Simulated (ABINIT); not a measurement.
# Geometry relaxation of HfN (part 2 of 2)

HfN (F-43m, 2 atoms in the cell); Kohn-Sham DFT of a periodic cell, PBE, JTH PAW PBE v2.0, no spin polarisation (ABINIT 10.8.3); cutoff 707.5 eV, 9×9×9 k-mesh, fermi-dirac of 0.05 eV. The structure derives from a Materials Project entry.

Geometry of the input (Å; fractional positions):
```
0.0000  2.4548  2.4548
2.4548  0.0000  2.4548
2.4548  2.4548  0.0000
Hf 0.0000  0.0000  0.0000
N  0.2500  0.2500  0.2500
```

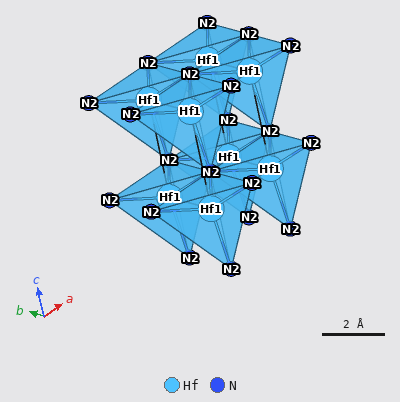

Fig. 1: The geometry at step 1 of the log (polyhedral view of the cell of the calculation, seen slightly off an axis; polyhedra are completed across the faces of the cell; atoms are numbered from 1 in the order of the input).

**What the program printed, continued**
```
--- !ResultsGS
iteration_state: {dtset: 1, itime: 2, icycle: 1, }
comment   : Summary of ground state results
lattice_vectors:
- [  0.0000000,   4.6406719,   4.6406719, ]
- [  4.6406719,   0.0000000,   4.6406719, ]
- [  4.6406719,   4.6406719,   0.0000000, ]
lattice_lengths: [   6.56290,    6.56290,    6.56290, ]
lattice_angles: [ 60.000,  60.000,  60.000, ] # degrees, (23, 13, 12)
lattice_volume:   1.9988150E+02
convergence: {deltae: -2.395E-11, res2:  2.318E-10, residm:  4.851E-05, diffor: null, }
etotal    :  -6.01721985E+01
entropy   :   0.00000000E+00
fermie    :   4.15324346E-02
cartesian_stress_tensor: # hartree/bohr^3
- [ -5.04638178E-06,   0.00000000E+00,   0.00000000E+00, ]
- [  0.00000000E+00,  -5.04638178E-06,   0.00000000E+00, ]
- [  0.00000000E+00,   0.00000000E+00,  -5.04638178E-06, ]
pressure_GPa:   1.4847E-01
xred      :
- [ -5.0799E-46,   1.8769E-29,  -5.0799E-46, Hf]
- [  2.5000E-01,   2.5000E-01,   2.5000E-01,  N]
cartesian_forces: # hartree/bohr
- [ -0.00000000E+00,  -0.00000000E+00,  -0.00000000E+00, ]
- [ -0.00000000E+00,  -0.00000000E+00,  -0.00000000E+00, ]
force_length_stats: {min:   0.00000000E+00, max:   0.00000000E+00, mean:   0.00000000E+00, }
...

 Integrated electronic density in atomic spheres:
 ------------------------------------------------
 Atom  Sphere_radius  Integrated_density
    1        2.41119          9.59781316
    2        1.20497          2.59225957

---OUTPUT-----------------------------------------------------------------------

 Cartesian coordinates (xcart) [bohr]
  8.70990691835932E-29 -4.71481489734068E-45  8.70990691835932E-29
  2.32033596255965E+00  2.32033596255965E+00  2.32033596255965E+00
 Reduced coordinates (xred)
 -5.07988387610429E-46  1.87686332042001E-29 -5.07988387610429E-46
  2.50000000000000E-01  2.50000000000000E-01  2.50000000000000E-01
 Cartesian forces (fcart) [Ha/bohr]; max,rms= 0.00000E+00 0.00000E+00 (free atoms)
 -0.00000000000000E+00 -0.00000000000000E+00 -0.00000000000000E+00
 -0.00000000000000E+00 -0.00000000000000E+00 -0.00000000000000E+00
 Gradient of E wrt nuclear positions in reduced coordinates (gred)
  0.00000000000000E+00  0.00000000000000E+00  0.00000000000000E+00
  0.00000000000000E+00  0.00000000000000E+00  0.00000000000000E+00
 Scale of Primitive Cell (acell) [bohr]
  6.56290117502778E+00  6.56290117502778E+00  6.56290117502778E+00
 Real space primitive translations (rprimd) [bohr]
  0.00000000000000E+00  4.64067192511930E+00  4.64067192511930E+00
  4.64067192511930E+00  0.00000000000000E+00  4.64067192511930E+00
  4.64067192511930E+00  4.64067192511930E+00  0.00000000000000E+00
 Unitary Cell Volume (ucvol) [Bohr^3]=  1.99881498244195E+02
 Angles (23,13,12)= [degrees]
  6.00000000000000E+01  6.00000000000000E+01  6.00000000000000E+01
 Lengths [Bohr]
  6.56290117502778E+00  6.56290117502778E+00  6.56290117502778E+00
 Stress tensor in cartesian coordinates (strten) [Ha/bohr^3]
 -5.04638177679928E-06  0.00000000000000E+00  0.00000000000000E+00
  0.00000000000000E+00 -5.04638177679234E-06  0.00000000000000E+00
  0.00000000000000E+00  0.00000000000000E+00 -5.04638177679928E-06
 Total energy (etotal) [Ha]= -6.01721984955878E+01

 Difference of energy with previous step (new-old):
           Absolute (Ha)=-1.95356E-06
           Relative     =-3.24661E-08

--- Iteration: ( 3/60) Internal Cycle: (1/1)
--------------------------------------------------------------------------------

---SELF-CONSISTENT-FIELD CONVERGENCE--------------------------------------------

--- !BeginCycle
iteration_state: {dtset: 1, itime: 3, icycle: 1, }
solver: {iscf: 17, nstep: 100, nline: 4, wfoptalg: 10, }
tolerances: {tolvrs: 1.00E-09, }
...

     iter   Etot(hartree)      deltaE(h)  residm     nres2
 ETOT  1  -60.172201352510    -6.017E+01 5.354E-05 1.651E-03
 ETOT  2  -60.172199456944     1.896E-06 5.157E-05 5.847E-04
 ETOT  3  -60.172198910265     5.467E-07 6.645E-05 6.578E-05
 ETOT  4  -60.172198878436     3.183E-08 5.199E-05 3.919E-06
 ETOT  5  -60.172198879456    -1.020E-09 6.849E-05 3.767E-07
 ETOT  6  -60.172198880487    -1.031E-09 5.334E-05 3.017E-08
 ETOT  7  -60.172198880611    -1.232E-10 6.837E-05 1.969E-09
 ETOT  8  -60.172198880621    -1.075E-11 5.237E-05 1.101E-10

 At SCF step    8       nres2   =  1.10E-10 < tolvrs=  1.00E-09 =>converged.

 Cartesian components of stress tensor (hartree/bohr^3)
  sigma(1 1)=  7.81167209E-09  sigma(3 2)=  0.00000000E+00
  sigma(2 2)=  7.81167205E-09  sigma(3 1)=  0.00000000E+00
  sigma(3 3)=  7.81167205E-09  sigma(2 1)=  0.00000000E+00

--- !ResultsGS
iteration_state: {dtset: 1, itime: 3, icycle: 1, }
comment   : Summary of ground state results
lattice_vectors:
- [  0.0000000,   4.6418561,   4.6418561, ]
- [  4.6418561,   0.0000000,   4.6418561, ]
- [  4.6418561,   4.6418561,   0.0000000, ]
lattice_lengths: [   6.56458,    6.56458,    6.56458, ]
lattice_angles: [ 60.000,  60.000,  60.000, ] # degrees, (23, 13, 12)
lattice_volume:   2.0003455E+02
convergence: {deltae: -1.075E-11, res2:  1.101E-10, residm:  5.237E-05, diffor: null, }
etotal    :  -6.01721989E+01
entropy   :   0.00000000E+00
fermie    :   4.14401238E-02
cartesian_stress_tensor: # hartree/bohr^3
- [  7.81167209E-09,   0.00000000E+00,   0.00000000E+00, ]
- [  0.00000000E+00,   7.81167205E-09,   0.00000000E+00, ]
- [  0.00000000E+00,   0.00000000E+00,   7.81167205E-09, ]
pressure_GPa:  -2.2983E-04
xred      :
- [  1.6682E-45,  -6.1636E-29,   1.6682E-45, Hf]
- [  2.5000E-01,   2.5000E-01,   2.5000E-01,  N]
cartesian_forces: # hartree/bohr
- [ -0.00000000E+00,  -0.00000000E+00,  -0.00000000E+00, ]
- [ -0.00000000E+00,  -0.00000000E+00,  -0.00000000E+00, ]
force_length_stats: {min:   0.00000000E+00, max:   0.00000000E+00, mean:   0.00000000E+00, }
...

 Integrated electronic density in atomic spheres:
 ------------------------------------------------
 Atom  Sphere_radius  Integrated_density
    1        2.41119          9.59824179
    2        1.20497          2.59311679

---OUTPUT-----------------------------------------------------------------------

 Cartesian coordinates (xcart) [bohr]
 -2.86105726108330E-28  1.54873703279957E-44 -2.86105726108330E-28
  2.32092803285996E+00  2.32092803285996E+00  2.32092803285996E+00
 Reduced coordinates (xred)
  1.66823034888671E-45 -6.16360615360780E-29  1.66823034888671E-45
  2.50000000000000E-01  2.50000000000000E-01  2.50000000000000E-01
 Cartesian forces (fcart) [Ha/bohr]; max,rms= 0.00000E+00 0.00000E+00 (free atoms)
 -0.00000000000000E+00 -0.00000000000000E+00 -0.00000000000000E+00
 -0.00000000000000E+00 -0.00000000000000E+00 -0.00000000000000E+00
 Gradient of E wrt nuclear positions in reduced coordinates (gred)
  0.00000000000000E+00  0.00000000000000E+00  0.00000000000000E+00
  0.00000000000000E+00  0.00000000000000E+00  0.00000000000000E+00
 Scale of Primitive Cell (acell) [bohr]
  6.56457580272493E+00  6.56457580272493E+00  6.56457580272493E+00
 Real space primitive translations (rprimd) [bohr]
  0.00000000000000E+00  4.64185606571992E+00  4.64185606571992E+00
  4.64185606571992E+00  0.00000000000000E+00  4.64185606571992E+00
  4.64185606571992E+00  4.64185606571992E+00  0.00000000000000E+00
 Unitary Cell Volume (ucvol) [Bohr^3]=  2.00034546036172E+02
 Angles (23,13,12)= [degrees]
  6.00000000000000E+01  6.00000000000000E+01  6.00000000000000E+01
 Lengths [Bohr]
  6.56457580272493E+00  6.56457580272493E+00  6.56457580272493E+00
 Stress tensor in cartesian coordinates (strten) [Ha/bohr^3]
  7.81167208696587E-09  0.00000000000000E+00  0.00000000000000E+00
  0.00000000000000E+00  7.81167205227140E-09  0.00000000000000E+00
  0.00000000000000E+00  0.00000000000000E+00  7.81167205227140E-09
 Total energy (etotal) [Ha]= -6.01721988806213E+01

 Difference of energy with previous step (new-old):
           Absolute (Ha)=-3.85034E-07
           Relative     =-6.39886E-09

 At Broyd/MD step   3, gradients are converged :
  max grad (force/stress) = 7.8117E-07 < tolmxf= 5.0000E-04 ha/bohr (free atoms)

================================================================================

 ----iterations are completed or convergence reached----

 Mean square residual over all n,k,spin=   15.633E-08; max=  52.370E-06
 reduced coordinates (array xred) for    2 atoms
       0.000000000000     -0.000000000000      0.000000000000
       0.250000000000      0.250000000000      0.250000000000
 rms dE/dt=  0.0000E+00; max dE/dt=  0.0000E+00; dE/dt below (all hartree)
    1       0.000000000000      0.000000000000      0.000000000000
    2       0.000000000000      0.000000000000      0.000000000000

 cartesian coordinates (angstrom) at end:
    1     -0.00000000000000     0.00000000000000    -0.00000000000000
    2      1.22818222230221     1.22818222230221     1.22818222230221

 cartesian forces (hartree/bohr) at end:
    1     -0.00000000000000    -0.00000000000000    -0.00000000000000
    2     -0.00000000000000    -0.00000000000000    -0.00000000000000
 frms,max,avg= 0.0000000E+00 0.0000000E+00   0.000E+00  0.000E+00  0.000E+00 h/b

 cartesian forces (eV/Angstrom) at end:
    1     -0.00000000000000    -0.00000000000000    -0.00000000000000
    2     -0.00000000000000    -0.00000000000000    -0.00000000000000
 frms,max,avg= 0.0000000E+00 0.0000000E+00   0.000E+00  0.000E+00  0.000E+00 e/A
 length scales=  6.564575802725  6.564575802725  6.564575802725 bohr
              =  3.473823911691  3.473823911691  3.473823911691 angstroms
 Fermi (or HOMO) energy (hartree) =   0.04144   Average Vxc (hartree)=  -0.41565
 Eigenvalues (hartree) for nkpt=  35  k points:
 kpt#   1, nband= 13, wtk=  0.00137, kpt=  0.0000  0.0000  0.0000 (reduced coord)
  -2.25705   -1.10123   -1.10123   -1.10123   -0.55193   -0.15843   -0.15843   -0.15843
   0.01485    0.12452    0.12452    0.28378    0.28378
      occupation numbers for kpt#   1
   2.00000    2.00000    2.00000    2.00000    2.00000    2.00000    2.00000    2.00000
   2.00000    0.00000    0.00000    0.00000    0.00000
 prteigrs : prtvol=0 or 1, do not print more k-points.

 Fermi (or HOMO) energy (eV) =   1.12764   Average Vxc (eV)= -11.31051
 Eigenvalues (   eV  ) for nkpt=  35  k points:
 kpt#   1, nband= 13, wtk=  0.00137, kpt=  0.0000  0.0000  0.0000 (reduced coord)
 -61.41746  -29.96592  -29.96592  -29.96592  -15.01886   -4.31119   -4.31119   -4.31119
   0.40415    3.38839    3.38839    7.72205    7.72205
 prteigrs : prtvol=0 or 1, do not print more k-points.

--- !EnergyTerms
iteration_state     : {dtset: 1, itime: 3, icycle: 1, }
comment             : Components of total free energy in Hartree
kinetic             :  1.12173553043813E+01
hartree             :  9.28635685419578E+00
xc                  : -1.17413692825359E+01
Ewald energy        : -4.69141004479584E+01
psp_core            :  8.15195949785624E+00
local_psp           : -1.13992739252308E+01
PAW spherical_terms : -1.87729143972883E+01
internal            : -6.01719863965801E+01
'-kT*entropy'       : -2.13396608602619E-04
total_energy        : -6.01721997931887E+01
total_energy_eV     : -1.63736896984280E+03
...

--- !EnergyTermsDC
iteration_state     : {dtset: 1, itime: 3, icycle: 1, }
comment             : '"Double-counting" decomposition of free energy'
band_energy         : -1.30426701972952E+01
Ewald energy        : -4.69141004479584E+01
psp_core            :  8.15195949785624E+00
xc_dc               : -1.39036836946129E+01
PAW spherical_terms :  5.53650935799757E+00
internal            : -6.01719854840127E+01
'-kT*entropy'       : -2.13396608602619E-04
total_energy_dc     : -6.01721988806213E+01
total_energy_dc_eV  : -1.63736894501057E+03
...

--- !EnergyTermsWithPAWCore
iteration_state     : {dtset: 1, itime: 3, icycle: 1, }
comment             : 'Components of total free energy, including PAW core contributions'
Total energy        : -1.51333538856089E+04
Total energy DC     : -1.51333538846964E+04
Total energy (eV)   : -4.11799537778422E+05
Total energy DC (eV): -4.11799537753590E+05
...

 Cartesian components of stress tensor (hartree/bohr^3)
  sigma(1 1)=  7.81167209E-09  sigma(3 2)=  0.00000000E+00
  sigma(2 2)=  7.81167205E-09  sigma(3 1)=  0.00000000E+00
  sigma(3 3)=  7.81167205E-09  sigma(2 1)=  0.00000000E+00

-Cartesian components of stress tensor (GPa)         [Pressure= -2.2983E-04 GPa]
- sigma(1 1)=  2.29827328E-04  sigma(3 2)=  0.00000000E+00
- sigma(2 2)=  2.29827327E-04  sigma(3 1)=  0.00000000E+00
- sigma(3 3)=  2.29827327E-04  sigma(2 1)=  0.00000000E+00

== END DATASET(S) ==============================================================
================================================================================

 -outvars: echo values of variables after computation  --------
            acell      6.5645758027E+00  6.5645758027E+00  6.5645758027E+00 Bohr
           etotal     -6.0172198881E+01
            fcart     -0.0000000000E+00 -0.0000000000E+00 -0.0000000000E+00
                      -0.0000000000E+00 -0.0000000000E+00 -0.0000000000E+00
            rprim      0.0000000000E+00  7.0710678119E-01  7.0710678119E-01
                       7.0710678119E-01  0.0000000000E+00  7.0710678119E-01
                       7.0710678119E-01  7.0710678119E-01  0.0000000000E+00
           strten      7.8116720870E-09  7.8116720523E-09  7.8116720523E-09
                       0.0000000000E+00  0.0000000000E+00  0.0000000000E+00
           xangst     -1.5140063006E-28  8.1955634288E-45 -1.5140063006E-28
                       1.2281822223E+00  1.2281822223E+00  1.2281822223E+00
             xred      1.6682303489E-45 -6.1636061536E-29  1.6682303489E-45
                       2.5000000000E-01  2.5000000000E-01  2.5000000000E-01
 Calculation completed.
```

**Trajectory as extended XYZ (Å, eV, eV/Å), 3 frames, from step=0 to step=2**
```
2
Lattice="0.0000 2.4548 2.4548 2.4548 0.0000 2.4548 2.4548 2.4548 0.0000" Properties=species:S:1:pos:R:3:forces:R:3 step=0 energy=-1637.36888
Hf    0.0000    0.0000    0.0000    0.0000   0.0000   0.0000
N     1.2274    1.2274    1.2274    0.0000   0.0000   0.0000
2
Lattice="0.0000 2.4557 2.4557 2.4557 0.0000 2.4557 2.4557 2.4557 0.0000" Properties=species:S:1:pos:R:3:forces:R:3 step=1 energy=-1637.36893
Hf    0.0000    0.0000    0.0000    0.0000   0.0000   0.0000
N     1.2279    1.2279    1.2279    0.0000   0.0000   0.0000
2
Lattice="0.0000 2.4564 2.4564 2.4564 0.0000 2.4564 2.4564 2.4564 0.0000" Properties=species:S:1:pos:R:3:forces:R:3 step=2 energy=-1637.36894
Hf    0.0000    0.0000    0.0000    0.0000   0.0000   0.0000
N     1.2282    1.2282    1.2282    0.0000   0.0000   0.0000
```

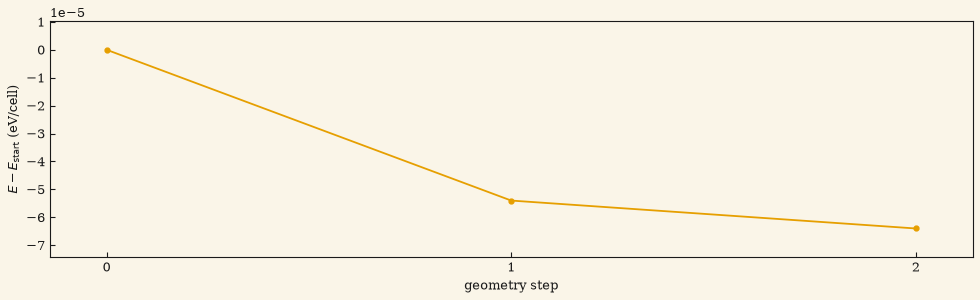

Fig. 2: Progress of the relaxation, step by step (steps are counted from 0). No atom moves by more than 0.005 Å relative to the cell. The volume changes by +0.2 %, with a = b = c 4.910 → 4.913 Å (+0.1 %). The space group stays F-43m (No. 216). After 2 geometry steps the energy has fallen by 0.1 meV per cell of the calculation. All forces vanish by symmetry, so only the cell relaxes.

**Key numbers**

- outcome: converged
- space group (tolerance 0.01 Å): F-43m (216)
- electrons treated: 17
- free energy: −1637.3689 eV
- Fermi energy: 1.128 eV
- gap on the k-point mesh: none (metallic)
- pressure: 0.00 GPa
- final volume: 29.64 Å³
- largest force (length of the vector) at the end: under 0.001 eV/Å
- final cell: a = 3.474 Å, b = 3.474 Å, c = 3.474 Å, α = 60.00°, β = 60.00°, γ = 60.00°
- wall time: 72 s
- peak memory: 0.15 GiB

**Remarks**

Spin–orbit coupling is left out, which matters for Hf. The cell holds an odd number of electrons but the run has no spin polarisation.

Hardware: one thread of Arm Neoverse V1. The host was shared with other jobs.
